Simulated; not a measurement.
**AlCr3B4: one candidate structure**

Where does AlCr3B4 go from the start given, structure reported for this formula (Pmmm, No. 47)?

Method: DFT PBE, scalar-relativistic, plane waves, PAW.

### 1 The structure to begin with

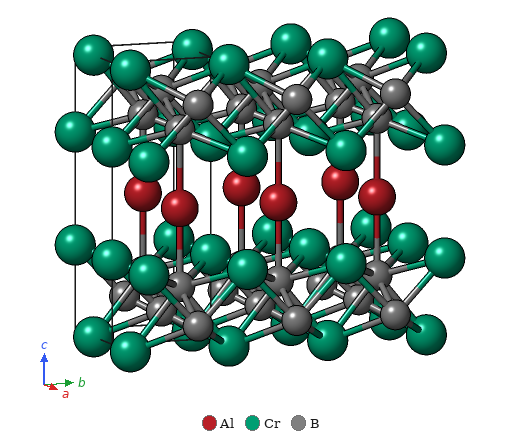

The starting structure, seen slightly off an axis (aluminium red, chromium teal, boron grey). 2×3×1 cells are drawn. Atoms on the faces are drawn again on the opposite ones.

Structure file:

```
Al Cr B
1.0
     2.95560    0.00000    0.00000
     0.00000    2.97780    0.00000
     0.00000    0.00000    8.05390
Al Cr B
1 3 4
Cartesian
  1.4778 1.4889 4.0270
  1.4778 0.0000 0.0000
  0.0000 0.0000 2.4100
  0.0000 0.0000 5.6439
  0.0000 1.4889 0.8674
  0.0000 1.4889 7.1865
  1.4778 1.4889 1.7831
  1.4778 1.4889 6.2708
```

### 2 Quick check of gap, pressure and forces

File input.yaml:

```yaml
crystal:
  lattice:
    - [2.9556, 0.0, 0.0]
    - [0.0, 2.9778, 0.0]
    - [0.0, 0.0, 8.0539]
  atoms:
    - { symbol: Al, position: [0.5, 0.5, 0.5] }
    - { symbol: Cr, position: [0.5, 0.0, 0.0], spin: 3.0 }
    - { symbol: Cr, position: [0.0, 0.0, 0.29923], spin: 3.0 }
    - { symbol: Cr, position: [0.0, 0.0, 0.70077], spin: 3.0 }
    - { symbol: B, position: [0.0, 0.5, 0.1077] }
    - { symbol: B, position: [0.0, 0.5, 0.8923] }
    - { symbol: B, position: [0.5, 0.5, 0.2214] }
    - { symbol: B, position: [0.5, 0.5, 0.7786] }
basis:
  ecutwfc: 420
kpoints:
  mp_grid: { grid: [6, 6, 2] }
hamiltonian:
  xc: pbe
scf:
  occupations: { method: gaussian, width: 0.1 }
  lower_state_search: "off"
output:
  forces: true
  stress: true
  eigenvalues: true
  populations: true
magnetization:
  spin_polarized: true
```

Started as:

```bash
> dft run input.yaml --threads 1 --pin off --max-ram 2560MiB --backend cpu --events-out ev --progress --plain --runs-dir out
```

What it wrote, shortened:

```text
[...]
SCF converged after 25 iterations
Magnetization: 0.3113 μB (28.6557 up, 28.3443 down)
Absolute magnetization: 0.3501 μB (∫|ρ↑−ρ↓|, with the PAW one-centre terms)
Spin contamination: 0.0091 ħ² per cell (⟨S²⟩ above its minimum at these occupations)
[...]
Free energy (F): -11297.952137 eV
[...]
E sigma→0 (E₀):  -11297.941707 eV
Entropy (-TS):   -0.020860 eV (-2.608 meV/atom)
Fermi energy:    15.856137 eV
[...]
--- Forces (eV/Å), atoms counted from 1 ---
  atom   1  Al     0.00000000     0.00000000     0.00000000
  atom   2  Cr    -0.00000000     0.00000000     0.00000000
  atom   3  Cr     0.00000000     0.00000000    -0.33319156
[...]
  atom   7  B     -0.00000000     0.00000000     0.14843329
  atom   8  B      0.00000000    -0.00000000    -0.14843329
[...]
--- Stress (GPa, compression-positive) ---
       -4.679702      -0.000000       0.000000
       -0.000000      -7.009107      -0.000000
        0.000000      -0.000000      -1.270713
  P = ⅓ Tr σ = -4.3198 GPa (-43.198 kbar)
--- Band table (eV; the first three rows and the last of 64) ---
[...]
--- Löwdin populations: 8 sites ---
  site symbol       q [e]    m [muB]
     0     Al      2.7381    -0.0012
     1     Cr     13.3308     0.2254
     2     Cr     13.6075     0.0542
     3     Cr     13.6075     0.0542
     4      B      3.3256    -0.0017
     5      B      3.3256    -0.0017
     6      B      3.4252    -0.0084
     7      B      3.4252    -0.0084
  spilling = 0.003761 (of n_electrons = 57.000000)
```

It took 27 s on 1 thread of Arm Neoverse V1, shared host; peak memory 0.41 GiB.

By site:

| atom | moment in the atom's sphere (μB) | Löwdin electrons |
| --- | --- | --- |
| Al1 | 0.00 | 2.74 |
| Cr2 | 0.20 | 13.33 |
| Cr3 | 0.05 | 13.61 |
| Cr4 | 0.05 | 13.61 |
| B5 | 0.00 | 3.33 |
| B6 | 0.00 | 3.33 |
| B7 | 0.00 | 3.43 |
| B8 | 0.00 | 3.43 |

The Löwdin counts miss 0.21 of the 57 electrons, which the atomic orbitals do not span, so they are no charges.

The probe gives pressure -4.3 GPa, largest force 0.33 eV/Å, gap on this mesh none (metal). With stress or forces this large, a rough relaxation on a coarse mesh goes ahead of the careful one.

(Part 1 of 3 ends here.)
